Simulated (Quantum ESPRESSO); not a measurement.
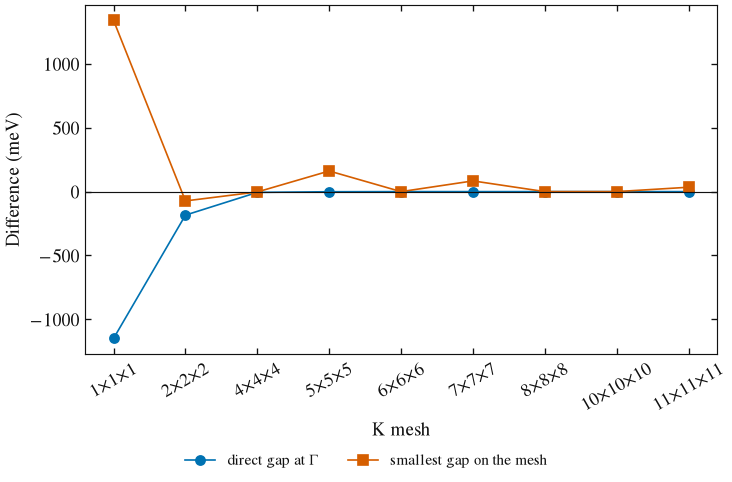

Gaps of rocksalt AgCl, space group Fm-3m, 2 atoms in the primitive cell (cubic a = 5.470 Å) as the k mesh is raised, all else fixed. The plot shows differences from the last run, and for the smallest gap from the finest mesh that holds both band edges. Method: r2SCAN, SPMS 1.0 PBE, no spin polarisation, no spin-orbit coupling, 952 eV cutoff, Methfessel-Paxton smearing of 0.1 eV (Quantum ESPRESSO).

**How well are these gaps converged with the k mesh?**

The direct gap at Γ starts −1149 meV from the last run and stays within 10 meV of it from 4×4×4 on. The smallest gap needs the band edges (L and Γ) on the mesh. The meshes that have them give 1.624 eV (2×2×2), 1.694 eV (4×4×4), 1.696 eV (6×6×6), 1.697 eV (8×8×8) and 1.697 eV (10×10×10), the last being the best value; the others give 3.036 eV (1×1×1), 1.858 eV (5×5×5), 1.780 eV (7×7×7) and 1.731 eV (11×11×11).

| k mesh | direct gap at Γ (eV) | smallest gap on the mesh (eV) |
| --- | --- | --- |
| 1×1×1 | 3.036 | 3.036 |
| 2×2×2 | 4.001 | 1.624 |
| 4×4×4 | 4.179 | 1.694 |
| 5×5×5 | 4.184 | 1.858 |
| 6×6×6 | 4.185 | 1.696 |
| 7×7×7 | 4.185 | 1.780 |
| 8×8×8 | 4.185 | 1.697 |
| 10×10×10 | 4.185 | 1.697 |
| 11×11×11 | 4.185 | 1.731 |

A meta-GGA on potentials with a model core is unreliable. The potentials were made for another functional. LDA, GGA and most meta-GGA functionals understate gaps.

Timing: 9 timed runs behind this (r2SCAN single point; inputs of 2 atoms) took 3.6 s to 2.4 min of wall time each (median 41 s), on one thread of Arm Neoverse V1. Launch command: `OMP_NUM_THREADS=1 pw.x -in pw.in > pw.out`. The hosts were shared with other jobs, which can slow a run. The version of Quantum ESPRESSO was 7.5.
